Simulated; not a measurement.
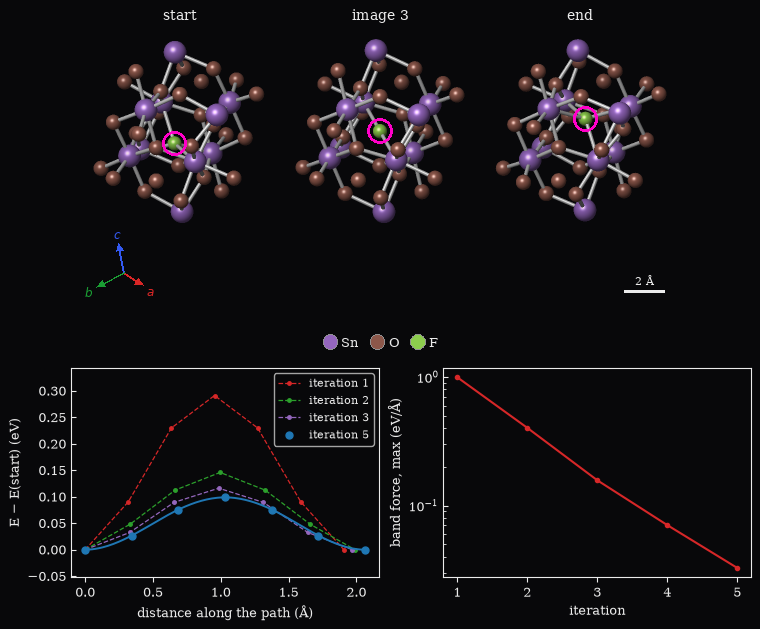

NEB run on a defect cell of composition Sn4O8F (cell charge −1) (13 atoms in the cell). Images are numbered from 0 (start) to 6 (end). The plot follows the band through its iterations. The picture is a ball-and-stick view of the atoms within 5.0 Å of the middle of the path, seen from a free direction. The moving atom is ringed, with any periodic copies. Bonds to atoms that aren't drawn are left out.

Computed with DFT PBE, scalar-relativistic, plane waves, PAW. Set-up: plane-wave cutoff 420 eV; k-point mesh 3 × 3 × 3; Gaussian smearing 0.02 eV; 5 movable images; climbing image.

**Judge this run.**

The run is converged, with reservations. The band converged in 5 iterations. The largest component of the band force went from 1 to 0.033 eV/Å. The climbing image converged on the top of the path. Its curvatures weren't checked. The first iteration put the highest image at 0.291 eV. The barrier is about 0.099 eV in both directions, with image 3 at the top; the ends have the same energy.

Limits of the set-up: the periodic images lie only 5.8 Å apart, so the values are limited by the cell's size; the cell is charged, on a uniform background, and energies carry no finite-size correction.

The run took 3.1 min on 4 threads of Arm Neoverse V1, on a shared host, peak memory 1.1 GiB.
